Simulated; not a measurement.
```xyz
8
Lattice="3.6247 0.0000 0.0000 0.0000 0.0000 -3.6247 0.0000 3.6247 0.0000" Properties=species:S:1:pos:R:3 pbc="T T T"
B     1.8123    0.0000   -1.8123
B     0.0000    1.8123   -1.8123
B     0.0000    0.0000    0.0000
B     1.8123    1.8123    0.0000
N     2.7185    0.9062   -2.7185
N     0.9062    2.7185   -2.7185
N     0.9062    0.9062   -0.9062
N     2.7185    2.7185   -0.9062
```

Space group F-43m; a cell that goes back to a database of computed crystals (as listed there, or changed since), not necessarily the ambient phase; computed pressure about −6 GPa in this cell.

The calculation used DFT PBEsol, scalar-relativistic, plane waves, PAW.

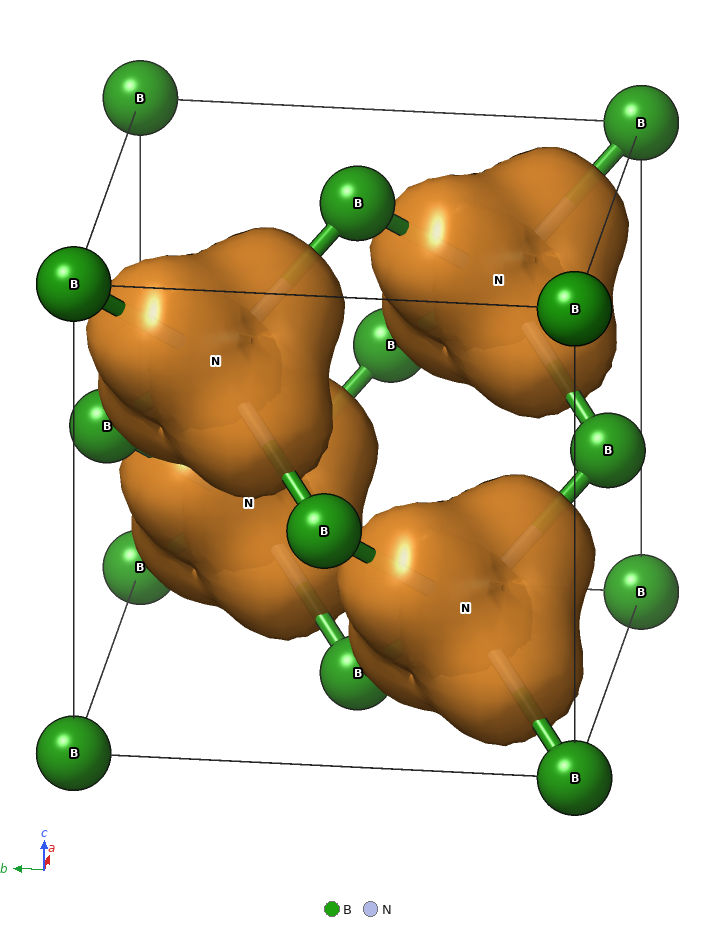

BN. Isosurface of the electron localisation function at 0.7 (orange), seen at an oblique angle. Core shells and regions of very low density are left out. Sticks mark near contacts.

Q: Describe the localisation domains.

A: The surface consists of four regions on N in which the atom's valence shell and bonds are merged, counted in one cell of 8 atoms. Any copies at cell faces, edges or corners count once.

Values along some short contacts:
B–N (1.57 Å): the ELF peaks at about 0.95 between the atoms: a shared but strongly polarised pair.

Q: Does the calculation make it a metal, or give it a gap?

A: It is gapped, with a Kohn–Sham gap of 4.3 eV at the computed k-points, an upper bound to the gap of this method.

Q: How much charge does the calculation move between the atoms?

A: Electrons move from B towards N. Bader charges: B +2.16 and N −2.16 e.

A run of the PBEsol single point behind this (2 atoms in its input) took 20 s (wall time) on one thread of Arm Neoverse V1, with a peak memory of 0.26 GiB. Command: `dft run input.yaml --threads 1 --pin off --max-ram 2560MiB --backend cpu --events-out ev --progress --plain --runs-dir out`. The host was shared with other jobs. The program was a development build.
